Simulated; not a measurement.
Consider Zr16O33 (cell with a defect).

Zr16O33 (cell with a defect), 49 atoms, a = 8.98 Å, b = 8.98 Å, c = 8.98 Å, α = 107.28°, β = 110.35°, γ = 110.81°.

Theory: DFT PBE, scalar-relativistic, plane waves, PAW.

### Predict the valence pseudo-density and electron localisation function between the atoms.

Zr–O (2.03 Å): ρ at the midpoint is about 0.82 e/Å³; the ELF peaks at about 0.85 in the valence shell of O, 0.6 Å from its nucleus, and drops to about 0.25 between the two atoms; no localised pair shows between them.
Zr–O (2.10 Å): ρ at the midpoint is about 0.68 e/Å³; the ELF peaks at about 0.85 in the valence shell of O, 0.6 Å from its nucleus, and drops to about 0.20 between the two atoms; no localised pair shows between them.
Zr–O (2.10 Å): ρ is about 0.68 e/Å³ halfway; the ELF peaks at about 0.85 in the valence shell of O, 0.6 Å from its nucleus, and drops to about 0.20 between the two atoms: no shared electron pair shows on this line.
Zr–O (2.15 Å): ρ is about 0.6 e/Å³ halfway; the ELF peaks at about 0.85 in the valence shell of O, 0.6 Å from its nucleus, and drops to about 0.20 between the two atoms; no localised pair shows between them.

### Metal or insulator at this level of theory?

It is gapped, with a Kohn–Sham gap of 3.7 eV at the computed k-points, an upper bound to the gap of this method.

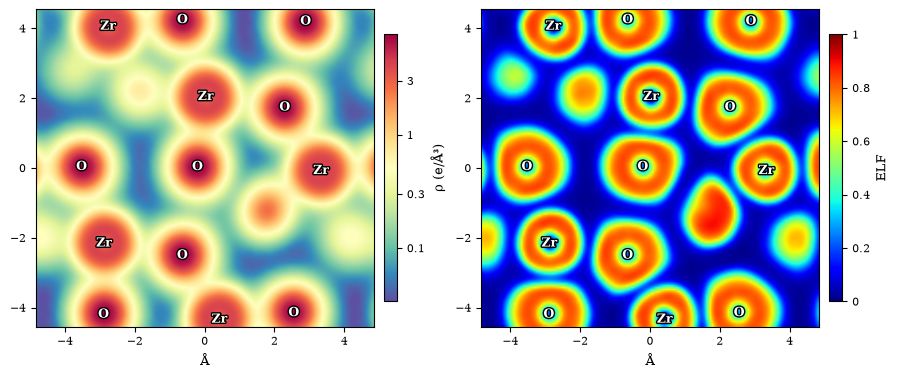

Computed valence pseudo-density and electron localisation function on the (001) plane of the calculation cell, in this order. Atoms just off the plane (O, 0.5 Å away) can leave unmarked features too.

Timing: a run of the PBE relaxation behind this (49 atoms in its input) took 6.5 min of wall time on 4 threads of AMD EPYC 7R43 (Zen 3), with a peak memory of 2.8 GiB. Command: `dft run input.yaml --threads 4 --pin off --max-ram 10240MiB --backend cpu --events-out ev --progress --plain --runs-dir out`. The host was shared, so the time is rough. The program was a development build.
